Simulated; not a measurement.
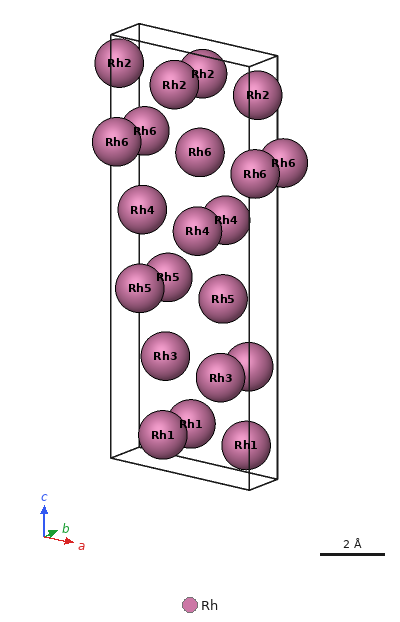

Fig. 1: The structure as given in the input (spheres-only view of the cell 2 times as large as that of the calculation, set on its symmetry axes, seen slightly off an axis; atoms are numbered from 1 in the order of the input). An atom can appear more than once, as a periodic image.

# Mending a single-point calculation on Rh

System: Rh (6 atoms in the cell).
Method of run 1: DFT, PBE, plane waves, PAW.

The structure derives from an entry of the Crystallography Open Database. Text and figures count atoms from 1; the logs count them from 0 in places.

The input, run 1:
```yaml
crystal:
  lattice:
    - [1.90155, -1.90155, 0.0]
    - [1.90155, 0.0, -1.90155]
    - [8.556975, 6.655425, 7.6062]
  atoms:
    - { symbol: Rh, position: [0.6250083333, 0.6666666667, 0.0833166667] }
    - { symbol: Rh, position: [-0.458325, 0.0, 0.91665] }
    - { symbol: Rh, position: [0.2083416667, 0.3333333333, 0.2499833333] }
    - { symbol: Rh, position: [0.3750083333, 0.6666666667, 0.5833166667] }
    - { symbol: Rh, position: [-0.208325, 0.0, 0.41665] }
    - { symbol: Rh, position: [-0.0416583333, 0.3333333333, 0.7499833333] }
basis:
  ecutwfc: 420
kpoints:
  mp_grids: { grid: [20, 20, 4] }
hamiltonian:
  xc: pbe
scf:
  occupations: { method: gaussian, width: 0.15 }
  max_iter: 100
output:
  forces: true
  eigenvalues: true
  stress: true
```

Command:
```bash
dft run input.yaml --threads 2 --pin off --max-ram 5120MiB --backend cpu --events-out ev --progress --plain --runs-dir out
```

Hardware: 2 threads of Arm Neoverse V2, 24 GiB of memory available, shared host.

Output (run 1):
```
Error: YAML parse error: error: line 16 column 3: unknown field `mp_grids`, expected one of mp_grid, list, band_path, initial_grid, further_shifts
  --> <input>:16:3
   |
14 |   ecutwfc: 420
15 | kpoints:
16 |   mp_grids: { grid: [20, 20, 4] }
   |   ^ unknown field `mp_grids`, expected one of mp_grid, list, band_path, initial_grid, further_shifts
17 | hamiltonian:
18 |   xc: pbe
   |
```

### What should be changed in this input?

The input was spoiled on purpose: a misspelt key (`kpoints.mp_grid`). The program refused the input: “YAML parse error: error: line 16 column 3: unknown field `mp_grids`, expected one of mp_grid, list, band_path, initial_grid, further_shifts --> <input>:16:3 | 14 | ecutwfc: 420 15 | kpoints: 16 | mp_grids: { grid: [20, 20, 4] } | ^ unknown field `mp_grids`, expected one of mp_grid, list, band_path, initial_grid, …”

A run of the same system that converges differs from this input as follows (lines with − go, lines with + come):
```diff
-  mp_grids: { grid: [20, 20, 4] }
+  mp_grid: { grid: [20, 20, 4] }
-  max_iter: 100
```

Output, shortened to warnings, some set-up lines, iterations and results (run 2):
```
Warning: crystal.symmetry: narrowed to the stabiliser of the k-point mesh — unitary ops 4 → 2; excluded 2 operations that carry a point of the 20×20×4 mesh (shift [0, 0, 0]) off the mesh (the run samples exactly the mesh kpoints.mp_grid names, as under crystal.symmetry.detect: false, and its converged state has the mesh's symmetry, not the crystal's; ε∞, the Born charges and the force constants …
Basis set: ecut = 420 eV, 1639 PW (Γ), exchange–correlation on 36×36×180 points (8 copies of the dense FFT grid, shifted against one another)
Symmetry: 2 space group operations
k-points: 804 of 1600
Initial density: superposition of atomic densities (neutral atoms: chi_scale 0, normalization atom), corrected by the library's trained network
[...]
SCF iter   1: F=—  HF=-38416.823903 eV  |F-HF|=—  |Δ(HF+E_count)|=         —  Δρ=2.47e-2  dr2=5.75e0  ethr=1.77e-3  ⟨swp⟩=5.6  Hψ=164769  notcnv=0  defer=196
SCF iter   2: F=—  HF=-38416.781771 eV  |F-HF|=—  |Δ(HF+E_count)|=   4.21e-2  Δρ=1.12e-2  dr2=1.76e0  ethr=1.77e-3  ⟨swp⟩=1.0  Hψ=57889  notcnv=0  defer=195
SCF iter   3: F=—  HF=-38416.761735 eV  |F-HF|=—  |Δ(HF+E_count)|=   2.00e-2  Δρ=2.01e-3  dr2=8.72e-2  ethr=1.73e-3  ⟨swp⟩=1.0  Hψ=48141  notcnv=0  defer=195
SCF iter   4: F=—  HF=-38416.759050 eV  |F-HF|=—  |Δ(HF+E_count)|=   2.68e-3  Δρ=5.99e-4  dr2=3.79e-3  ethr=8.55e-5  ⟨swp⟩=1.0  Hψ=48141  notcnv=0  defer=195
SCF iter   5: F=—  HF=-38416.758990 eV  |F-HF|=—  |Δ(HF+E_count)|=   6.04e-5  Δρ=1.68e-4  dr2=4.86e-5  ethr=3.72e-6  ⟨swp⟩=1.0  Hψ=48144  notcnv=0  defer=195
SCF iter   6: F=—  HF=-38416.759044 eV  |F-HF|=—  |Δ(HF+E_count)|=   5.49e-5  Δρ=6.21e-5  dr2=1.10e-5  ethr=4.77e-8  ⟨swp⟩=1.8  Hψ=58189  notcnv=0  defer=201
SCF iter   7: F=—  HF=-38416.759044 eV  |F-HF|=—  |Δ(HF+E_count)|=   2.43e-9  Δρ=2.27e-5  dr2=1.43e-6  ethr=1.08e-8  ⟨swp⟩=1.0  Hψ=48146  notcnv=0  defer=201
SCF iter   8: F=-38416.759044 eV  HF=-38416.759044 eV  |F-HF|=1.53e-8  |Δ(HF+E_count)|=   2.86e-8  Δρ=3.95e-6  dr2=2.21e-8  ethr=9.80e-11  ⟨swp⟩=7.4  Hψ=182404  notcnv=0
SCF 1 converged in 8 iterations: F = -38416.759044 eV  dr2 = 2.21e-8
SCF converged after 8 iterations
Free energy (F): -38416.759044 eV
Harris-Foulkes:  -38416.759044 eV  (|F-HF|=1.53e-8)
Internal energy: -38416.669579 eV  (E = F + TS)
E sigma→0 (E₀):  -38416.714312 eV
Entropy (-TS):   -0.089466 eV (-14.911 meV/atom)
Fermi energy:    22.387601 eV
--- Per-component energies (eV) ---
  E_band       = -510.754256
  E_kinetic    = 3443.795946
  E_local      = -9417.451587  (includes V_loc(G=0)·N_el)
  E_nonlocal   = 2128.807658
  E_hartree    = 3317.335301
  E_xc         = -1332.692273
  E_vxc        = -1673.202178  (∫ρ·V_xc dr)
  E_paw        = -21522.071030  (= ΣΔE_a)
  E_vpaw       = -1627.385119  (= ΣTr[D̂ρ^β])
  E_aug_tail   = 0.005084  (compensation charges beyond the density's cutoff)
  E_ewald      = -15034.398678
  E_smearing   = -0.089466  (= −TS)
  E_closure    = 0.000000  (closes the sum)
  Σ components = -38416.759044   (vs F -38416.759044, Δ=0.00e0)
--- Forces (eV/Å), atoms counted from 1 ---
  atom   1  Rh     0.87616156     0.87603158     1.93880795
  atom   2  Rh    -0.87616156    -0.87603158    -1.93880795
  atom   3  Rh    -0.00388327    -0.00395590    -0.00320844
  atom   4  Rh     0.02884337     0.02874347    -0.07566625
  atom   5  Rh    -0.02884337    -0.02874347     0.07566625
  atom   6  Rh     0.00388327     0.00395590     0.00320844
  max |Σ_I F_I| component: 3.47e-18 eV/Å
--- Stress (GPa, compression-positive) ---
        6.874942       0.938296       3.577932
        0.938296       6.880240       3.575200
        3.577933       3.575202      14.173443
  P = ⅓ Tr σ = 9.3095 GPa (93.095 kbar)
```

The two runs side by side:

| quantity | run 1 | run 2 |
| --- | --- | --- |
| outcome | refused | converged |
| free energy per atom (eV) | – | −6402.7932 |
| gap on the mesh (eV) | – | 0.00 |
| pressure (GPa) | – | 9.31 |
| volume per atom (Å³) | – | 13.75 |
| largest force (eV/Å) | – | 2.301 |
| SCF iterations | – | 8 |
| irreducible k-points | – | 804 |
| plane waves at Γ | – | 1639 |

Notes on run 2: The program warns: the k-point mesh lowers the symmetry that the run can use.
